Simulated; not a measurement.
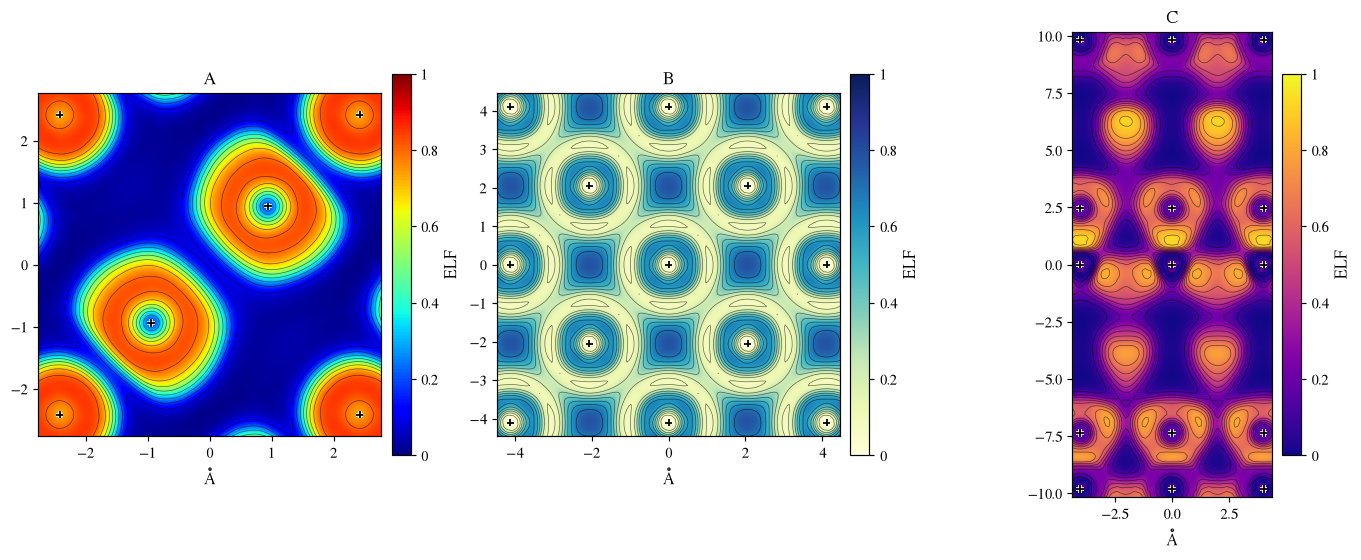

The ELF of 3 systems, each on a plane through atoms (crosses mark nuclei in the plane).

Theory: DFT r2SCAN, scalar-relativistic, plane waves, PAW.

System 1: Ti, the (100) plane of the conventional cell. Space group Fm-3m; computed without spin polarisation.

System 2: AlGaAs2, the (100) plane of the conventional cell. Space group R3m; a structure from a database of computed crystals, not necessarily the ambient phase.

```
Al Ga As
1.0
     4.01181    0.00000    0.00000
    -2.00591    3.47433    0.00000
     0.00000    0.00000   19.65075
Al Ga As
3 3 6
Direct
  0.66667 0.33333 0.33303
  0.33333 0.66667 0.66637
  0.00000 0.00000 0.99970
  0.33333 0.66667 0.16688
  0.00000 0.00000 0.50021
  0.66667 0.33333 0.83354
  0.00000 0.00000 0.12486
  0.66667 0.33333 0.45820
  0.33333 0.66667 0.79153
  0.33333 0.66667 0.29190
  0.00000 0.00000 0.62523
  0.66667 0.33333 0.95856
```

System 3: HfO2, the (001) plane of the conventional cell. Space group P4₂/mnm; a structure from a database of computed crystals, not necessarily the ambient phase.

```
Hf O
1.0
     4.83081    0.00000    0.00000
     0.00000    4.83081    0.00000
     0.00000    0.00000    3.21641
Hf O
2 4
Direct
  0.00000 0.00000 0.00000
  0.50000 0.50000 0.50000
  0.19501 0.80499 0.50000
  0.30499 0.30499 0.00000
  0.69501 0.69501 0.00000
  0.80499 0.19501 0.50000
```

Match each panel to its system.

Answer. Panel A is system 3, HfO2: the plane holds Hf and O. Hf–O (2.08 Å): the ELF peaks at about 0.85 in the valence shell of O, 0.6 Å from its nucleus, and drops to about 0.15 between the two atoms (no localised pair shows between them). Panel B is system 1, Ti: the plane holds Ti. Ti–Ti (2.91 Å): the ELF is about 0.25 at the midpoint (no localised pair shows between them). Panel C is system 2, AlGaAs2: the plane holds Al, Ga and As. Al–As (2.46 Å): the ELF is about 0.90 at the midpoint.

Timing: 3 timed runs behind this took 28 s to 2.6 min of wall time each, on one thread of various AMD EPYC and Intel Xeon processors. Launch command: `dft run input.yaml --threads 1 --pin off --max-ram 2560MiB --backend cpu --events-out ev --progress --plain --runs-dir out`. The hosts were shared with other jobs. The program was a development build.
